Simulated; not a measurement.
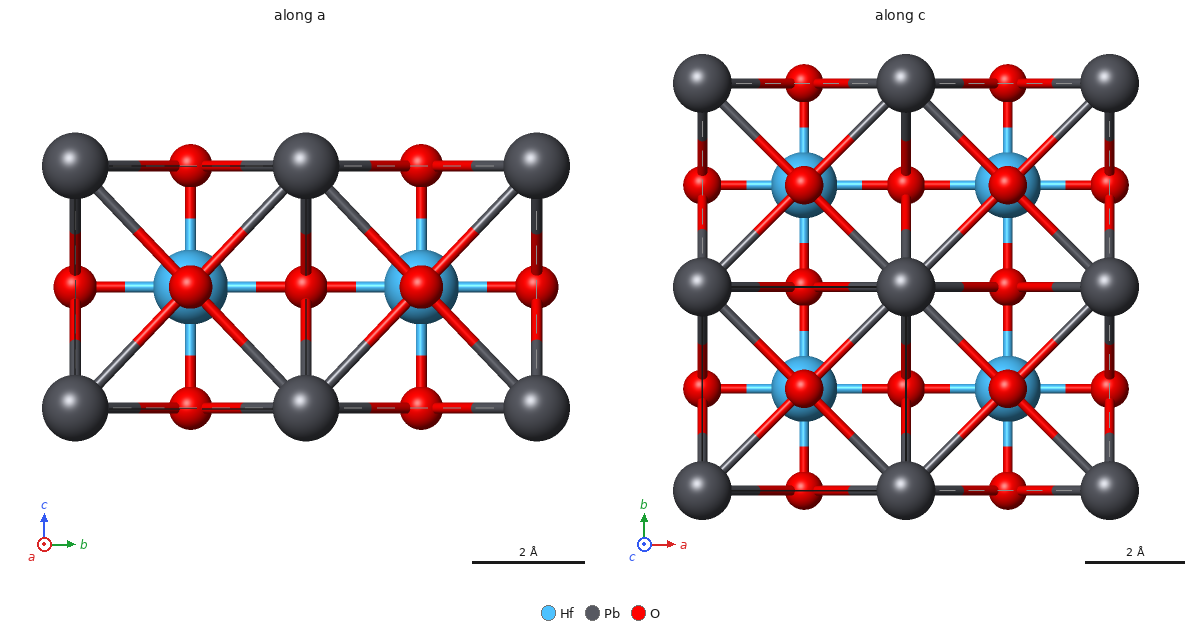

Ball-and-stick drawing of the structure, looking along the a axis and along the c axis. Shown are 2×2×1 repeats of the conventional unit cell, one of them outlined in solid lines.

HfPbO3, space group P4/mmm (No. 123), a = 4.16 Å, b = 4.16 Å, c = 4.36 Å, α = 90.00°, β = 90.00°, γ = 90.00°.

All computed values are from the program, DFT PBE, scalar-relativistic, plane waves, PAW. Settings: wavefunction cutoff 420 eV, an 8×8×8 mesh of k-points, Gaussian smearing of 0.05 eV, no spin polarisation.

### What is the electronic character?

A semiconductor at this level, with a gap of 2.09 eV on the k-mesh (the true edges may lie between mesh points, so the gap can be somewhat smaller).

### Give the pressure and its sign.

The computed pressure is -5.5 GPa (stretched: it would shrink). The stress isn't hydrostatic: its largest component is 11.0 GPa in size.

Origin of the cell: a structure listed in the Materials Project. The cell was then strained or its atoms displaced on purpose. It was the input of a calculation with the program.

At this level of theory the cell isn't at rest (stretched, at -6 GPa), so its distances can differ from those at equilibrium, the more so the softer the solid.

The PBE single point behind this (5 atoms in its input) took 18 s on one thread (processor not recorded). Launch command: `dft run input.yaml --threads 1 --pin off --max-ram 1228MiB --backend cpu --events-out ev --progress --plain --runs-dir out`. The program was a development build.
